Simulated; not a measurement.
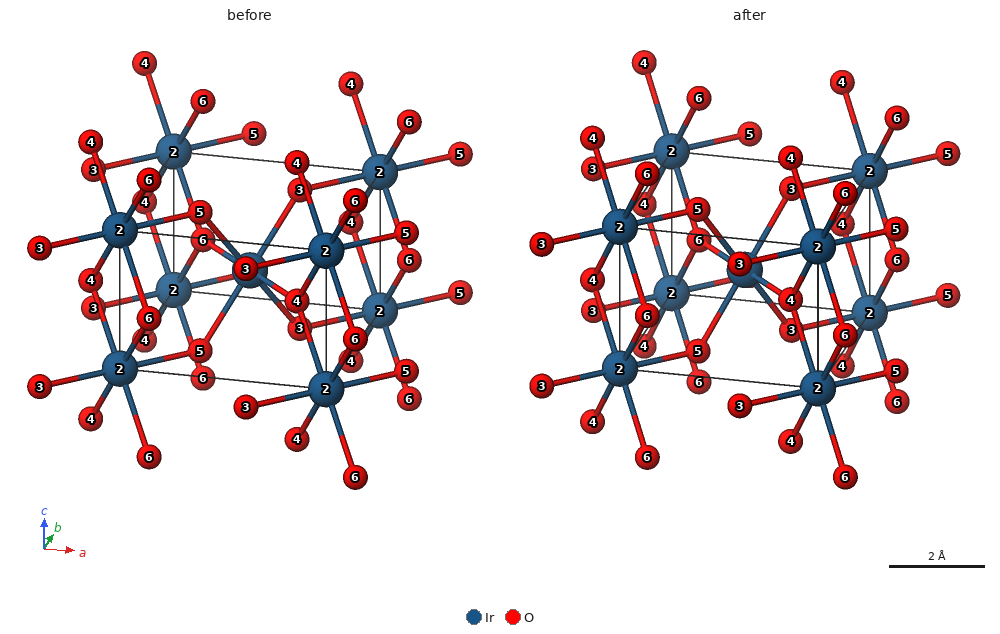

Left: crystalline IrO₂ (set up in P4_2/mnm). Right: the same structure after one change, at the same scale. Style: ball-and-stick. Shown: the cell of the calculation, from a free direction.

Computed with DFT PBE, scalar-relativistic, plane waves, PAW. Set-up: plane-wave cutoff 420 eV; k-point mesh 8 × 8 × 12; occupations gaussian; smearing width 0.1 eV; no spin polarisation.

> What distinguishes the right structure from the left one?

Biaxial strain in the a–b plane, −4.0 %, is applied. The c axis and the atoms are relaxed.

> What does the change do?

The drawn cell changes as follows: a = b 4.529 → 4.348 Å (−4.0 %), c 3.180 → 3.257 Å (+2.4 %); the volume changes by −5.6 %. The largest moves relative to the cell, 0.027 Å, are those of O atoms. Ir stays in place. Among the bonded contacts that change: Ir–O 1.975 → 1.923 Å, Ir–O 2.008 → 1.994 Å. The space group stays P4_2/mnm (No. 136). Energy change: +53.7 meV per atom. Pressure: 0.0 GPa before, 14.2 GPa after. The principal stresses (compression positive) are 0.0 GPa along c and 21.3 GPa across it. Both are metals.

Wall time of the runs with 6 atoms in the input, where recorded: PBE single point, 10 s; PBE cell relaxation, 75 s. They ran on one thread of Arm Neoverse V2. The times give a sense of scale, and aren't a controlled comparison. The hosts were shared, and the program was a development build.
